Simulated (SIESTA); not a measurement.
## A series of single points on TiO₂

System: TiO₂ (6 atoms in the cell).
Method: Kohn-Sham DFT of a periodic cell, PBE, PseudoDojo 0.4 standard, converted to PSML, no spin polarisation (SIESTA 5.4.2).

The 7 runs differ only in the geometry, by an even scaling of the cell at fixed fractional positions. The structure derives from an entry of the Crystallography Open Database.

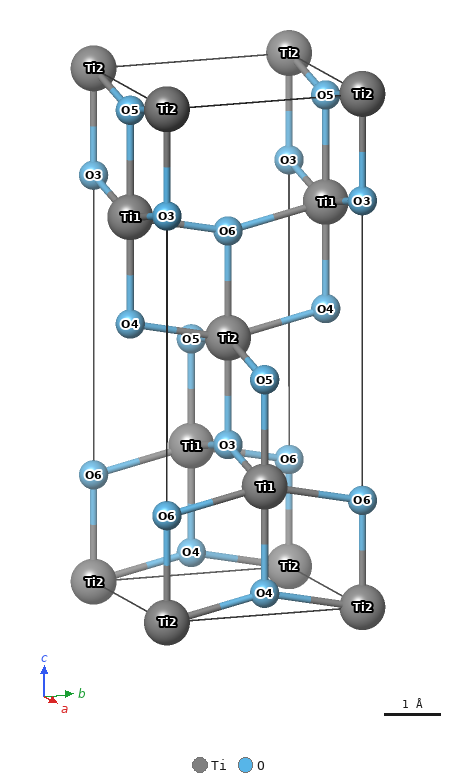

Figure 1. The structure of run 4 (ball-and-stick view of the cell 2 times as large as that of the calculation, set on its symmetry axes, seen slightly off an axis; atoms are numbered from 1 in the order of the input). An atom can appear more than once, as a periodic image.

## Input of run 4
```
SystemName                      Anatase
SystemLabel                     TiO2
NumberOfSpecies                 2
NumberOfAtoms                   6
%block ChemicalSpeciesLabel
  1  22 Ti
  2   8 O
%endblock ChemicalSpeciesLabel

LatticeConstant                 1.0 Ang
%block LatticeVectors
    -1.8921000000     1.8921000000     4.7573000000
     1.8921000000    -1.8921000000     4.7573000000
     1.8921000000     1.8921000000    -4.7573000000
%endblock LatticeVectors
AtomicCoordinatesFormat         Fractional
%block AtomicCoordinatesAndAtomicSpecies
     0.7500000000     0.2500000000     0.5000000000  1  Ti
     0.0000000000     0.0000000000     0.0000000000  1  Ti
     0.7919000000     0.7919000000     0.0000000000  2  O
     0.5419000000     0.0419000000     0.5000000000  2  O
     0.9581000000     0.4581000000     0.5000000000  2  O
     0.2081000000     0.2081000000     0.0000000000  2  O
%endblock AtomicCoordinatesAndAtomicSpecies

%block kgrid.MonkhorstPack
   10   0   0  0.0
    0  10   0  0.0
    0   0  10  0.0
%endblock kgrid.MonkhorstPack
XC.Functional                   GGA
XC.Authors                      PBE
PAO.BasisSize                   DZP
PAO.EnergyShift                 0.003 Ry
Mesh.Cutoff                     800 Ry
OccupationFunction              FD
ElectronicTemperature           0.05 eV
MaxSCFIterations                120
SCF.MustConverge                false
SCF.Mixer.Method                Pulay
SCF.Mixer.Weight                0.25
SCF.Mixer.History               8
SCF.DM.Tolerance                5.0e-05
SCF.H.Tolerance                 1.0e-03 eV
WriteForces                     true
Charge.Mulliken                 end
Charge.Hirshfeld                end
Charge.Voronoi                  end
SaveRho                         true
SaveElectrostaticPotential      true
%block PAO.Basis
  Ti 5
  n=3 0 2
    3.144 0.000
  n=4 0 2
    8.756 0.000
  n=3 1 2
    3.568 0.000
  n=4 1 1
    8.756
  n=3 2 2
    6.267 0.000
%endblock PAO.Basis
```

Command:
```bash
siesta TiO2.fdf > TiO2.out 2>&1
```

Run 2 has the same physical settings and fractional positions; its lattice vectors (Å) are:
```
  -1.866528    1.866528    4.693004
   1.866528   -1.866528    4.693004
   1.866528    1.866528   -4.693004
```

## Results, with one run withheld

```tsv
run	volume per atom (Å³)	free energy per atom, from the lowest run given (meV)	pressure (GPa)	gap on the mesh (eV)
1	10.673	86.05	25.89	2.13
2	10.900	?	?	?
3	11.127	29.80	14.17	2.04
4	11.354	13.36	9.13	2.00
5	11.581	3.56	4.60	1.96
6	11.808	0.00	0.49	1.92
7	12.035	2.02	−3.27	1.88
```

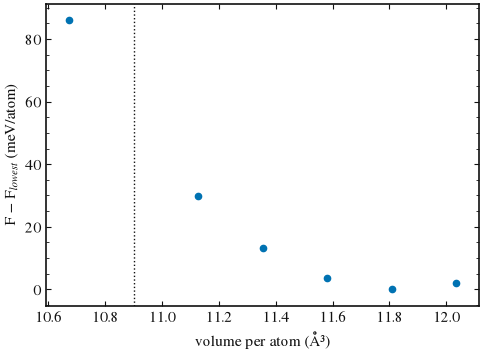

Figure 2. Free energy per atom of the runs given; the dotted line marks run 2.

What should run 2 give?

A cubic polynomial in V^(−2/3) (the Birch–Murnaghan form), fitted to the 6 runs given, misses them by at most 0.05 meV per atom. With x = V^(−2/3) − 0.19725 Å⁻², it reads F = 10.062 + 4289 x + 4.554e+05 x² + 16172 x³ (meV per atom). At run 2 it gives 53.81 meV per atom, and the run itself gives 53.77. The slope of the fit gives a pressure −dF/dV of 19.75 GPa there, and the run prints 19.75 GPa. The fit has its minimum at 11.836 Å³ per atom, where V d²F/dV² gives 203 GPa. Cell shape and fractional positions are held, so this is the stiffness under even scaling; the relaxed bulk modulus wasn't computed. The gap on the mesh goes, without turning, from 2.13 eV in run 1 to 1.88 eV in run 7; run 2 has 2.09 eV. These are gaps of this functional on this mesh, which can miss the band edges; they aren't the measured gap.

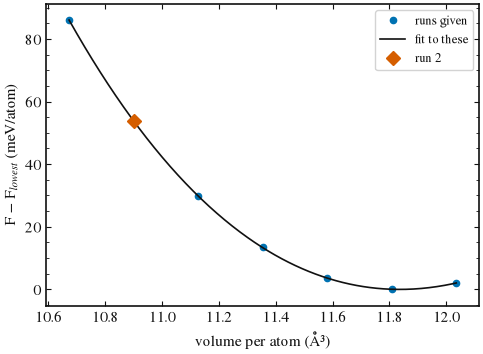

Figure 3. The fit and the withheld run.

## Some lines of the output (run 2)
```
[...]
outcell: Cell volume (Ang**3)        :     65.4003
stepf: Fermi-Dirac step function
siesta: Etot    =     -5016.043673
siesta: FreeEng =     -5016.043673
        iscf     Eharris(eV)        E_KS(eV)     FreeEng(eV)     dDmax    Ef(eV) dHmax(eV)
siesta: E_KS(eV) =            -5037.8362
siesta: E_KS - E_eggbox =     -5037.8362
siesta: Etot    =     -5037.836214
siesta: FreeEng =     -5037.836214
siesta:         Fermi =      -7.548314
siesta: Cell volume =         65.400329 Ang**3
    Orbital volume contribution        =           4.174287 eV
```

Notes: Points of doubt noted for this run: mulliken charges mean little with such far-reaching orbitals. With a small basis of atomic orbitals these values can differ much from converged plane-wave results.

Time and hardware: 7 timed runs behind this (PBE single point; inputs of 6 atoms) took 2.2 to 2.5 min of wall time each (median 2.4 min), on one thread of Arm Neoverse V2. Launch command of the longest: `siesta < TiO2.fdf > TiO2.out 2>&1`. The hosts were shared, so the times are rough.
